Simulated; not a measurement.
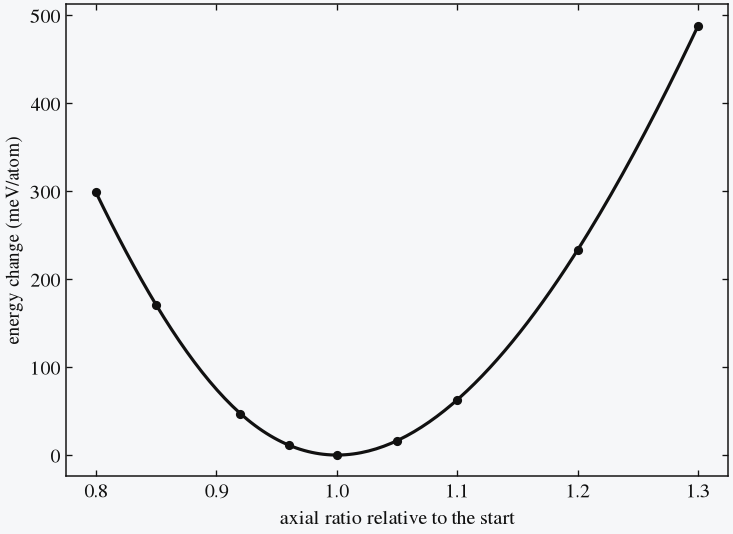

The figure shows the energy change against relative axial ratio for MoS₂, space group P-6m2 (No. 187).

Structure:
```xyz
3
Lattice="3.1497 0.0000 0.0000 -1.5749 2.7277 0.0000 0.0000 0.0000 6.6475" Properties=species:S:1:pos:R:3 pbc="T T T"
Mo    0.0000    0.0000    0.0000
S     0.0000    1.8185    1.5666
S     0.0000    1.8185    5.0809
```

How it was computed, with an electronic-structure code: deformation of a crystal at fixed volume, lengths along the axis scaled against those across it, fractional coordinates fixed, by plane-wave density functional theory with PAW datasets, free energies less that of the undisturbed cell, pressure positive in compression; scalar-relativistic. Level: PBE with D3(BJ), no spin polarisation.

- wave cutoff: 420 eV
- k mesh: 12×12×6
- occupations: Gaussian
- smearing width: 0.05 eV
- k shift: (0, 0, 0) (mesh steps)
- start: relaxed
- path: axial
- axis direction: (0, 0, 1) (Cartesian unit vector)

From this curve and the settings, what does the calculation give for the pressure and gap on the k mesh at the same points?

The pressure goes from 2.406 GPa at relative axial ratio 0.80 to −0.258 GPa at 1.30, not monotonically, with a low of −0.899 GPa at 1.20, and changes sign near 1.00. The gap on the k mesh is zero at relative axial ratio 0.80 and 0.85 and open elsewhere, at most 1.392 eV at 1.05.

```
axial ratio relative to the start  pressure (GPa)  gap on the k mesh (eV)
                             0.80           2.406                   0.000
                             0.85           2.108                   0.000
                             0.92           1.070                   0.193
                             0.96           0.481                   0.776
                             1.00          -0.007                   1.207
                             1.05          -0.479                   1.392
                             1.10          -0.791                   1.199
                             1.20          -0.899                   0.870
                             1.30          -0.258                   0.130
```

Limits of the calculation: gap closes along the scan on a mesh chosen for the insulator; the atomic fractions, and in a volume scan the shape, are frozen while scaling, which makes layered, chain and framework solids too stiff.

Cost: 9 of the runs behind this (PBE+D3(BJ) single point; inputs of 3 atoms) took 1.7 to 2.6 s of wall time each (median 1.8 s), on one thread of AMD EPYC 9R45 (Zen 5). Launch command: `dft run input.yaml --threads 1 --pin off --max-ram 2560MiB --backend cpu --events-out ev --progress --plain --runs-dir out`. The hosts were shared, and the program was a development build.
